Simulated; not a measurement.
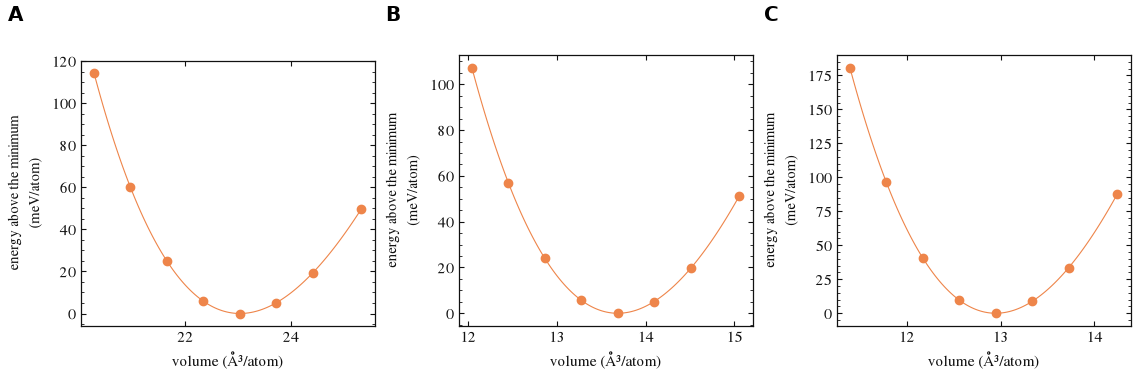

Each panel shows the energy above the minimum against volume for one of these solids: BAs, F-43m (No. 216); SnAu, P6_3/mmc (No. 194); TaN, P6_3mc (No. 186).

Method: third-order Birch-Murnaghan fit to density functional energies at scaled volumes of the given relaxed cell, shape and atoms relaxed at each volume (as far as symmetry leaves them free); energies count from the fitted minimum; plane waves with PAW datasets, Γ-centred k mesh. Level: r2SCAN, no spin polarisation.

**Match the panels to the solids.**

A is SnAu (energy above the minimum from 0.0 meV/atom to 114.5 meV/atom, V0 23.03 Å³/atom, B0 84.4 GPa); B is BAs (energy above the minimum from 0.0 meV/atom to 107.3 meV/atom, V0 13.69 Å³/atom, B0 141 GPa); C is TaN (energy above the minimum from 0.0 meV/atom to 180.7 meV/atom, V0 12.95 Å³/atom, B0 253 GPa).

Time and hardware: 24 of the runs behind this (inputs of 2 to 4 atoms) needed 1.6 s to 4.4 min of wall time each (median 70 s), on 1 to 2 threads of various AMD EPYC, Arm Neoverse and Intel Xeon processors. The hosts were shared, and the program was a development build.
